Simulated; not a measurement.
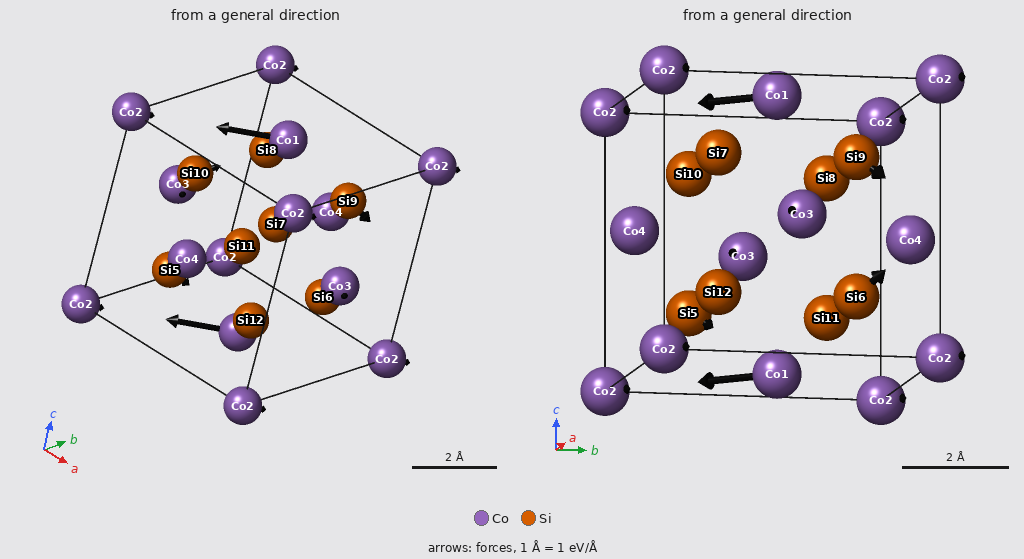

Spheres-only drawing of the structure, looking from two general directions. The parallelepiped is the simulation cell. The arrows are the computed forces on the atoms.

System: CoSi2. Level of theory and settings: DFT PBE, scalar-relativistic, plane waves, PAW, an energy cutoff of 420 eV, Brillouin-zone sampling on a 10×10×10 mesh, Gaussian smearing of 0.15 eV, no spin polarisation (a spin-restricted run, not always the ground state).

**Has this structure been optimised to equilibrium?**

No. The atoms still feel forces of up to about 1.4 eV/Å, far above a usual threshold of 0.01 to 0.03 eV/Å.

**Which atom is furthest from force balance?**

Co1, about 1.4 eV/Å.

The structure was taken from a structure as deposited in the Crystallography Open Database. The cell was then strained or its atoms displaced on purpose. It was run through an electronic-structure code as a DFT input.

Timing: the PBE single point behind this (12 atoms in its input) took 2.3 min (wall time) on one thread of AMD EPYC 7R43 (Zen 3), with a peak memory of 1.3 GiB. The host was shared, so the time is rough. The program was a development build.
